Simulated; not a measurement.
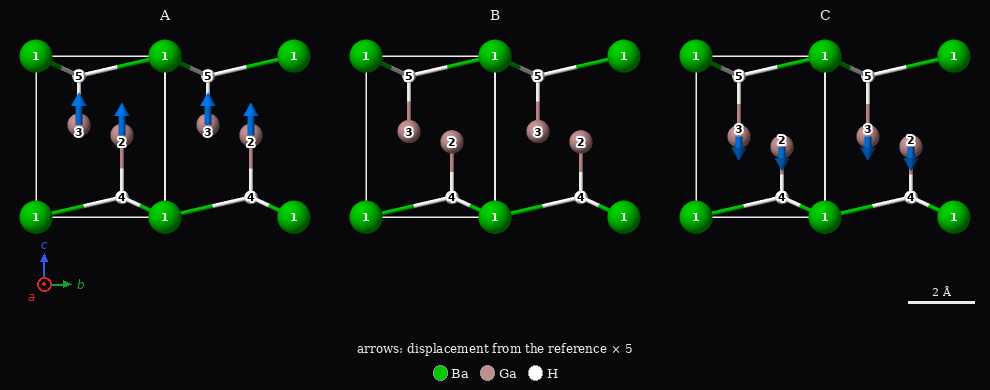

Frames of a one-coordinate scan of crystalline BaGa₂H₂ (P-3m1). A ball-and-stick model of the cell of the calculation, repeated 2 × 2 × 1 with one cell outlined, seen along the a axis. Blue arrows: displacements from the reference.

Method: DFT r2SCAN, scalar-relativistic, plane waves, PAW. (plane-wave cutoff 500 eV; k-point mesh 12 × 12 × 10; occupations gaussian; smearing width 0.15 eV; no spin polarisation). Energies (free energies at the smearing named) are counted from the cell as listed in its source, which wasn't relaxed.

Q: Which coordinate changes from frame to frame?

A: The whole Ga sublattice is shifted rigidly, towards the nearest copy of atom 4 (H) at 1.689 Å, all else fixed. In the frames the displacement is −0.20 Å (A), 0.00 Å (B), 0.15 Å (C). Their energies are 330 meV/cell, 0 meV/cell, 181 meV/cell.

Cost: 6 of the runs behind this (r2SCAN single point; inputs of 5 atoms) took 50 s to 1.9 min of wall time each (median 1.7 min), on one thread of Arm Neoverse V1. The hosts were shared, so the times are rough. The program was a development build.
